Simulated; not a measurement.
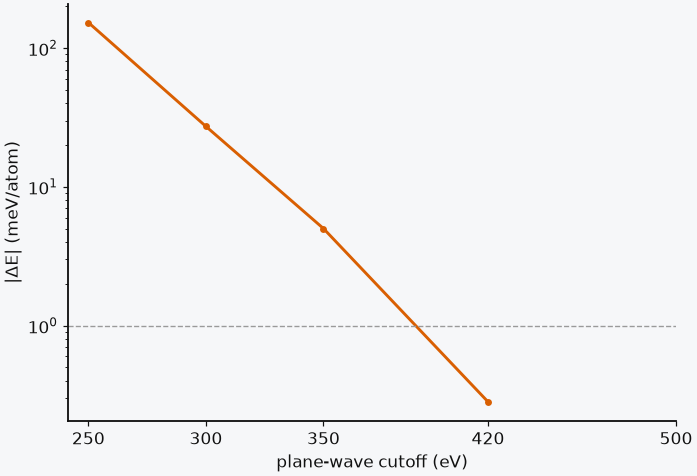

One cell, run at 5 values of the plane-wave cutoff (density cutoff scaled with it).
ZrAl (Cmcm, 4 atoms in the cell); DFT PBEsol, scalar-relativistic, plane waves, PAW; 14×14×10 k-mesh, Gaussian smearing of 0.1 eV.
ΔE is the free energy less its value at the largest setting, 500 eV.
Dashed lines or grey bands mark the tolerance: 1 meV/atom.

**From which setting is the free energy converged to 1 meV/atom?**

The free energy is within 1 meV/atom of the largest setting's value from 420 eV on. It is off by 150 meV/atom at 250 eV, 27 meV/atom at 300 eV and 5 meV/atom at 350 eV (always above it). The smaller bases give higher energies, which fall towards the limit as the basis grows.

Cost: 5 timed runs behind this (PBEsol single point; inputs of 4 atoms) took 6.4 to 15 s of wall time each (median 13 s), on 2 threads (processor not recorded). The program was a development build.
